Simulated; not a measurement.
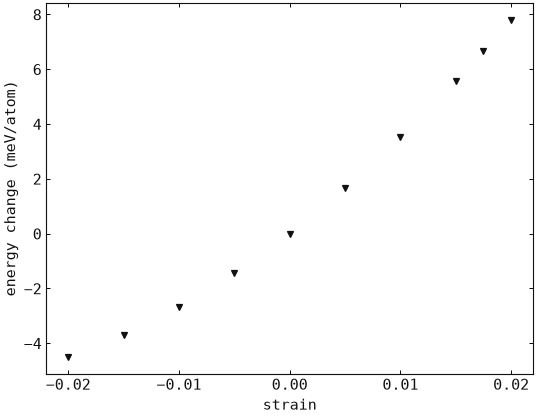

The picture above shows the energy change against strain.

How it was computed, with an electronic-structure code: homogeneous strain of a crystal along one Voigt pattern with engineering shear, fractional coordinates fixed, by plane-wave density functional theory with PAW datasets, free energies less that of the undisturbed cell, pressure positive in compression; scalar-relativistic. Level: r2SCAN, no spin polarisation.

**For which of these solids was it computed?**
A. Sn, I4/mmm (No. 139), 29.5 Å³/atom, strain pattern [0, 0, 0, 0, 0, 1]
B. AlRu, Pm-3m (No. 221), 13.4 Å³/atom, strain pattern [0, 0, 1, 0, 0, 0]
C. Al₂O₃, P-6m2 (No. 187), 13.5 Å³/atom, strain pattern [1, 0, 0, 0, 0, 0]
D. Ti, Im-3m (No. 229), 17.7 Å³/atom, strain pattern [1, 0, 0, 0, 0, 0]

D, Ti: energy change from −4.50 meV/atom to 7.81 meV/atom. The others give: Sn, energy change from 0.00 meV/atom to 1.45 meV/atom; Al₂O₃, energy change from −1 meV/atom to 163 meV/atom; AlRu, energy change from −0.46 meV/atom to 8.59 meV/atom.

For Al₂O₃, limits of the calculation: reference crystal is not relaxed.

For AlRu, limits of the calculation: reference crystal is not relaxed.

For Sn, limits of the calculation: reference crystal is not relaxed.

For Ti, limits of the calculation: reference crystal is not relaxed.

Cost: 39 of the runs behind this (r2SCAN single point) took 3.3 to 94 s of wall time each (median 16 s), on one thread of various AMD EPYC and Intel Xeon processors. Launch command: `dft run input.yaml --threads 1 --pin off --max-ram 2560MiB --backend cpu --events-out ev --progress --plain --runs-dir out`. The hosts were shared with other jobs. The program was a development build.
